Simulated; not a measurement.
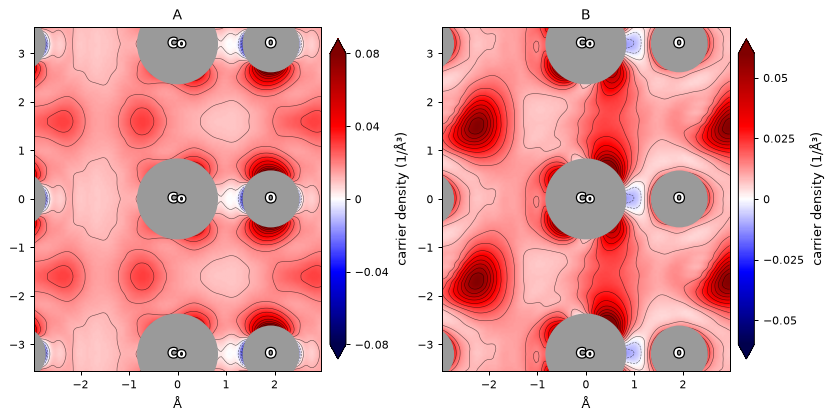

CoO, doped once with holes and once with electrons (0.5 e in the calculation's cell of 4 atoms, uniform background, atoms fixed). Each panel shows the carrier's density (positive where it sits) on the (11̄0) plane of the conventional cell of the magnetic structure; grey discs cover the cores. Cores are masked to 0.8 Å (Co) and 0.6 Å (O). This is very heavy doping.

Space group P3m1; the calculation finds a residual pressure of about 10 GPa at this fixed cell; spin-polarised. Net moment 0.0 μB in the 4-atom cell of the calculation; not all magnetic orders were tried. Effective Hubbard U: 3.3 eV on Co d. The cell comes from a database of computed structures, not from a measurement.

Level of theory: DFT PBE+U, scalar-relativistic, plane waves, PAW.

**Which panel shows the hole and which the electron?**

A is the hole: outside the cores it is densest at the edge of the masked core of O; it divides as O about 50 % and Co about 50 %. B is the electron: outside the cores it is densest at the edge of the masked core of Co; it divides as Co about 65 % and O about 35 %. Shares are sums over atomic cells sized by the Bader volumes, which fill 45 % (Co) and 55 % (O) of the cell, so only an excess over these marks a preference; they are shares of the net change, screening included, and the band-edge orbitals themselves can be more concentrated.

Time and hardware: 3 timed runs behind this (inputs of 4 atoms) needed 3 to 9.3 min of wall time each, on 2 threads of Arm Neoverse N1. Launch command: `dft run input.yaml --threads 2 --pin off --max-ram 4096MiB --backend cpu --events-out ev --progress --plain --runs-dir out`. The hosts were shared with other jobs. The program was a development build.
